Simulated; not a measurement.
HBr: several calculations on one system

Part 1: A change

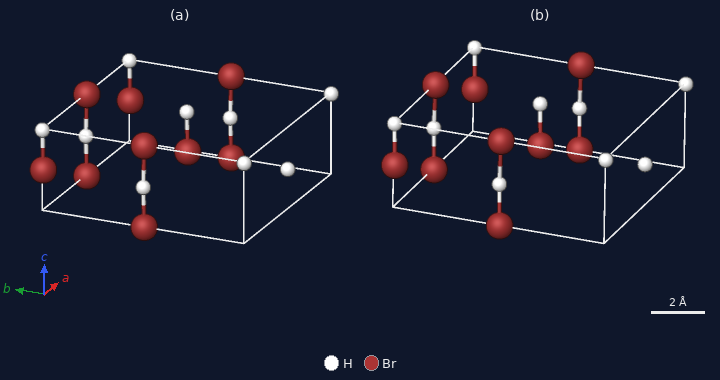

Left: a symmetric starting cell of HBr. Right: the same structure after one change, at the same scale. The picture is a ball-and-stick view of the conventional cell (4 times the calculation's cell), seen from a free direction. Lengths and directions refer to the drawn axes.

These are results of DFT PBEsol, scalar-relativistic, plane waves, PAW, not measurements. Set-up: plane-wave cutoff 420 eV; k-point mesh 10 × 10 × 10; occupations gaussian; smearing width 0.02 eV; no spin polarisation.

Which change leads from the left to the right?

Answer. The cell is strained by +7.1 % along [1 2 1], +4.3 % in a general direction near [1 −1 3], −4.2 % along [3 −1 −3] (volume +7.0 %) and atoms are displaced by 0.10 Å relative to the cell: Br 0.10 Å along [−3 −1 3], H 0.10 Å along [3 1 −3]. No relaxation follows. The starting cell wasn't computed here and needn't be at equilibrium, so the pressure needn't be due to the change alone.

How do the computed properties respond?

Answer. Among the bonded contacts that change: Br–H 1.715 → 1.837 Å, Br–H 1.639 → 1.635 Å. The space group stays P1 (No. 1). The pressure is −1.5 GPa (not all of it need come from the change, since the unchanged cell can be under pressure at this level too). The principal stresses (compression positive) are 0.2 GPa along [2 1 −1], −0.1 GPa along [1 −2 0], −4.5 GPa roughly along c. The largest forces, 1.2 eV/Å, act on H and Br; on the H atom it points roughly along −c. The forces point along the displacements, not back (cosine 0.54).

Part 2: A change

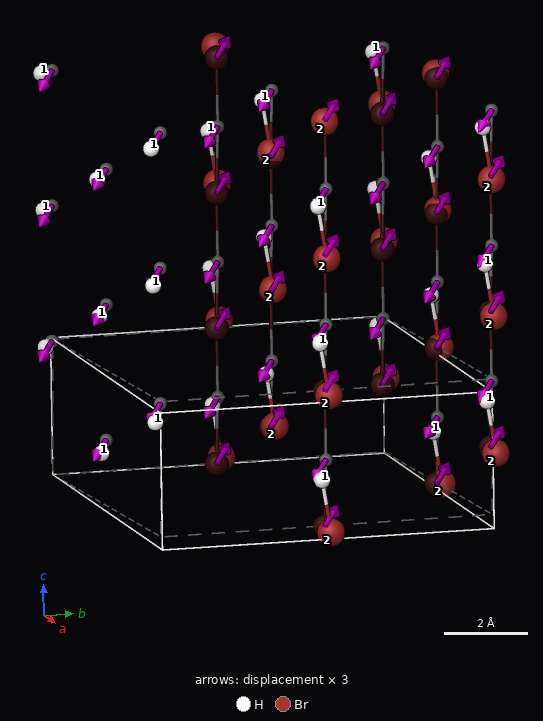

A symmetric starting cell of HBr, drawn pale, and a changed version of it, drawn solid. The purple arrows show how the atoms are displaced (without the part that the change of the cell carries along), magnified 3 times. Besides, the cell is strained by +11.1 % along [3 −1 −1], +1.9 % along [0 1 −3], −1.1 % roughly along [1 2 3] (volume +12.1 %). A ball-and-stick model of the conventional cell (4 times the calculation's cell), repeated 1 × 1 × 3 with one cell outlined, seen slightly off an axis. Lengths and directions refer to the drawn axes.

Method: DFT PBEsol, scalar-relativistic, plane waves, PAW. Set-up: plane-wave cutoff 420 eV; k-point mesh 10 × 10 × 10; occupations gaussian; smearing width 0.02 eV; no spin polarisation.

**How are the atoms displaced, and what does the calculation give?**

Atoms are displaced by 0.26 Å relative to the cell: Br2 0.26 Å roughly along [−1 1 3], H1 0.26 Å roughly along [1 −1 −3]. No relaxation follows. The starting cell wasn't computed here and needn't be at equilibrium, so the pressure needn't be due to the change alone. The pressure is 2.4 GPa (not all of it need come from the change, since the unchanged cell can be under pressure at this level too). The principal stresses (compression positive) are 6.8 GPa roughly along c, 0.5 GPa along [2 −2 −1], −0.1 GPa along [1 1 0]. The largest forces, 1 eV/Å, act on H1 and Br2; on H1 it points roughly along [1 −1 3]. The forces have little in common with the displacements (cosine 0.10). Near-neighbour distances before and after: Br–H 1.715 → 2.067 Å, Br–H 1.639 → 1.412 Å. The space group stays P1 (No. 1).

Part 3: Distortion

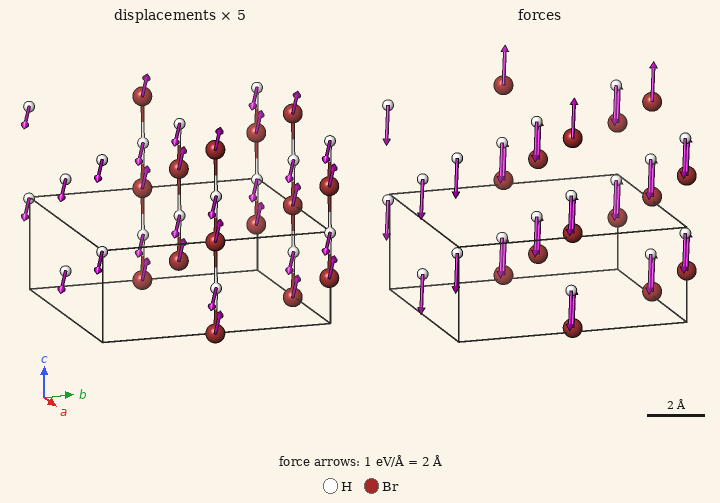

Left: a symmetric starting cell of HBr, with purple arrows for the displacements applied to it (without the part that the change of the cell carries along). Right: the displaced structure with the computed forces. Besides, the cell is strained by +3.2 % roughly along c, −0.2 % roughly along [0 3 −1], −8.1 % roughly along [2 0 1] (volume −5.3 %). Style: ball-and-stick. Shown: the conventional cell (4 times the calculation's cell), repeated 1 × 1 × 2 with one cell outlined, slightly off an axis. Lengths and directions refer to the drawn axes.

These are results of DFT PBEsol, scalar-relativistic, plane waves, PAW, not measurements. (plane-wave cutoff 420 eV; k-point mesh 10 × 10 × 10; occupations gaussian; smearing width 0.02 eV; no spin polarisation)

Question: Describe the distortion and the response.

Answer: Atoms are displaced by 0.24 Å relative to the cell: Br 0.24 Å along [−2 1 3], H 0.24 Å along [2 −1 −3]. No relaxation follows. The starting cell wasn't computed here and needn't be at equilibrium, so the pressure needn't be due to the change alone. Some distances before and after: Br–H 1.715 → 2.037 Å, Br–H 1.639 → 1.502 Å. The space group stays P1 (No. 1). The pressure is 0.1 GPa (not all of it need come from the change, since the unchanged cell can be under pressure at this level too). The principal stresses (compression positive) are 1.0 GPa roughly along [2 −1 −3], −0.1 GPa along [1 2 1], −0.7 GPa roughly along [1 −1 3]. The largest forces, 0.73 eV/Å, act on H and Br; on the H atom it points in a general direction near [1 0 −3]. The forces point along the displacements, not back (cosine 0.76).

Part 4: Distortion

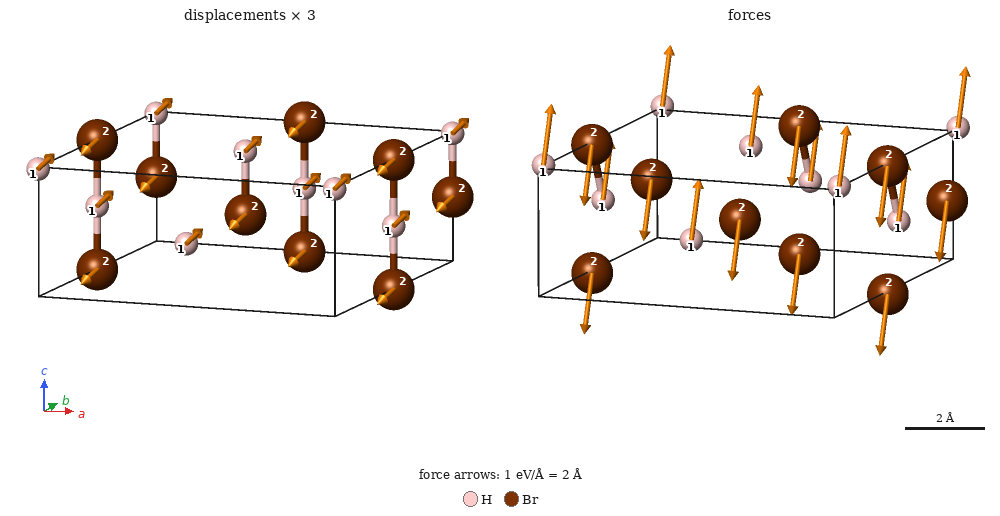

Left: a symmetric starting cell of HBr, with orange arrows for the displacements applied to it (without the part that the change of the cell carries along). Right: the displaced structure with the computed forces. Besides, the cell is strained by +0.6 % along [0 2 3], −0.2 % roughly along [1 0 −1], −2.0 % roughly along [1 −1 3] (volume −1.6 %). Style: ball-and-stick. Shown: the conventional cell (4 times the calculation's cell), slightly off an axis. Lengths and directions refer to the drawn axes.

Theory: DFT PBEsol, scalar-relativistic, plane waves, PAW. Set-up: plane-wave cutoff 420 eV; k-point mesh 10 × 10 × 10; occupations gaussian; smearing width 0.02 eV; no spin polarisation.

Question: Where do the forces point?

Answer: Atoms are displaced by 0.25 Å relative to the cell: Br2 0.25 Å along [−1 −3 −3], H1 0.25 Å along [1 3 3]. No relaxation follows. The starting cell wasn't computed here and needn't be at equilibrium, so the pressure needn't be due to the change alone. Among the bonded contacts that change: Br–H 1.639 → 1.887 Å, Br–H 1.715 → 1.569 Å. The space group stays P1 (No. 1). The pressure is −0.1 GPa (not all of it need come from the change, since the unchanged cell can be under pressure at this level too). The principal stresses (compression positive) are 1.0 GPa roughly along [0 1 2], −0.1 GPa along [3 −1 0], −1.2 GPa roughly along [0 1 −3]. The largest forces, 0.79 eV/Å, act on H1 and Br2; on Br2 it points roughly along −c. The forces point along the displacements, not back (cosine 0.59).

Timing: 4 timed runs behind this (PBEsol single point; inputs of 2 atoms) took 40 to 58 s of wall time each, on one thread (processor not recorded). Launch command: `dft run input.yaml --threads 1 --pin off --max-ram 1331MiB --backend cpu --events-out ev --progress --plain --runs-dir out`. The program was a development build.
